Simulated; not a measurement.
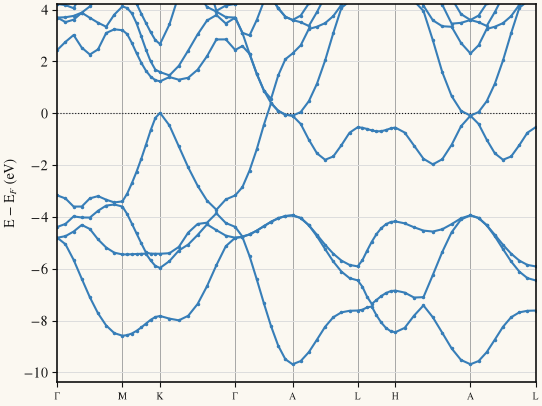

Band structure of TaN, space group P-6m2, 2 atoms in the cell. Level of theory: DFT, r2SCAN, all-electron LAPW, scalar-relativistic, no spin polarisation, 13×13×11 k mesh. Energies are counted from the Fermi level. The path runs straight from each named point to the next.

A semimetal: bands cross the Fermi level along this path, but there are almost no states there. The last band that the electron count would fill rises to 0.39 eV above the Fermi level between Γ and A, leaving holes there, and the next band dips to 0.10 eV below it at A, holding electrons: an overlap of 0.49 eV. At Γ the nearest levels lie 3.17 eV below and 2.44 eV above the Fermi level.

Spin-orbit coupling is left out, which matters for Ta.

Cost: the run behind this (2 atoms in its input) needed 2 min of wall time on one thread (processor not recorded). The program was a development build.
